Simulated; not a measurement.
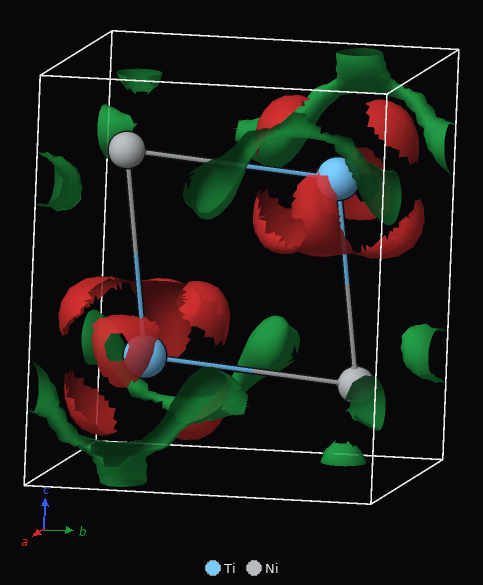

Figure 1: TiNi. Deformation density (self-consistent density less superposed neutral spherical atoms): green surfaces at +0.04 and red ones at −0.04 e/Å³, in the conventional cell seen slightly off an axis (the regions close to the nuclei are left out). Cores are masked to 1.0 Å (Ti) and 0.8 Å (Ni).

Space group P2_1/m; spin-polarised.

All numbers below come from DFT PBE, scalar-relativistic, plane waves, PAW.

Core electrons are frozen (PAW), so the fields are smoothed inside the atomic spheres.

```xyz
4
Lattice="2.8837 0.0000 0.0000 0.0000 4.1062 0.0000 -0.6446 0.0000 4.6227" Properties=species:S:1:pos:R:3 pbc="T T T"
Ti    0.7230    3.0796    3.3209
Ti    1.5161    1.0266    1.3017
Ni    2.2402    1.0266    3.8146
Ni   -0.0011    3.0796    0.8080
```

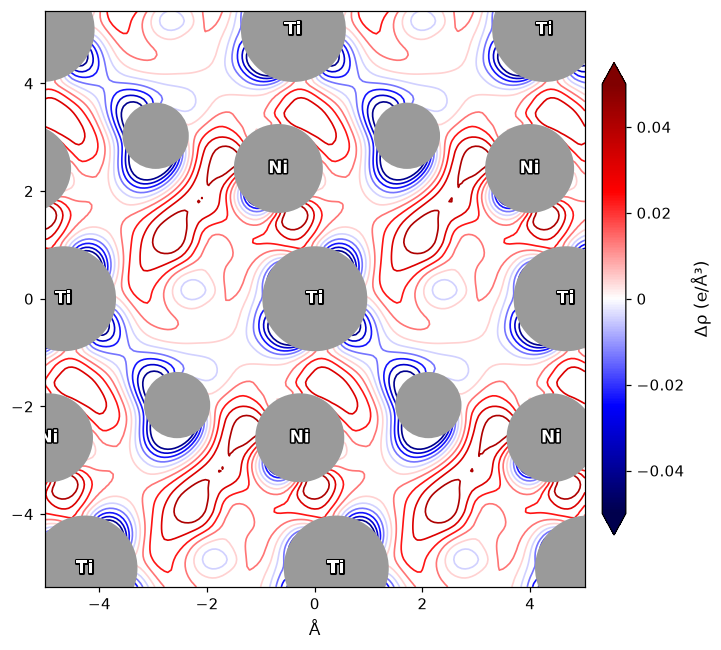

The same field as a map on the (110) plane of the conventional cell, with grey discs over the atomic cores.

Question: What does the deformation density say about the bonding?

Answer: Ni–Ti (2.51 Å): Δρ is +0.03 e/Å³ at the midpoint.
- Ni–Ni (2.61 Å): Δρ is +0.019 e/Å³ at the midpoint (this contact isn't in the plane drawn).
- Ti–Ti (2.88 Å): Δρ is −0.017 e/Å³ at the midpoint (this contact isn't in the plane drawn).
- Over the whole cell, outside the masked cores, the largest gain, 0.05 e/Å³, lies 0.9 Å from a nickel nucleus and 1.6 Å from a titanium one, and the largest loss lies at the edge of the masked core of Ti.
- The rearranged charge, half the integral of |Δρ|, is about 0.16 e an atom.
- Bader charges: Ti +1.21 and Ni −1.21 e. Among metals such charges hang on how the charge between the atoms is shared out.

Question: Metal or insulator at this level?

Answer: It is a metal at this level of theory.

The run behind this (4 atoms in its input) took 2.1 min (wall time) on 2 threads of Arm Neoverse N1, with a peak memory of 0.97 GiB. The command was `dft run input.yaml --threads 2 --pin off --max-ram 4096MiB --backend cpu --events-out ev --progress --plain --runs-dir out`. The host was shared, so the time is rough. The program was a development build.
